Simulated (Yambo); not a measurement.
System: zincblende CdS, space group F-43m, 2 atoms in the primitive cell; cubic a = 5.833 Å. Starting point: LDA, PseudoDojo 0.4.1 SR LDA standard, no spin polarisation, no spin-orbit coupling, 4×4×4 k mesh, 1388 eV cutoff, fixed occupations (Yambo 5.3.0). Many-body step: HF with cutoff of exchange and Vxc 102 Ry.

In LDA the smallest gap over these k points is 0.86 eV, with direct gaps of 0.86 eV at Γ.

What does HF give?

Over the k points that were corrected, the smallest gap goes from 0.86 eV in LDA (direct at Γ) to 8.09 eV in HF (direct at Γ), a change of +7.23 eV (+838 %).

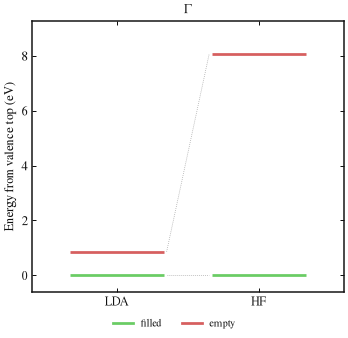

Levels at Γ in LDA and in HF, each set counted from its own valence top. Only the states that were corrected are drawn, so degenerate partners can be missing.

| k point | LDA direct gap (eV) | HF direct gap (eV) |
| --- | --- | --- |
| Γ | 0.86 | 8.09 |

Hartree-Fock has no screening and overstates gaps by far. The k mesh is coarse (spacing up to 0.47 Å⁻¹), so the values aren't converged. The usual form of CdS is wurtzite, though both occur.

Run time: the Yambo run behind this (2 atoms in its input) took 0.95 s of wall time on one thread of AMD EPYC 9R45 (Zen 5). The host was shared, so the time is rough. The ground-state run before it isn't counted.
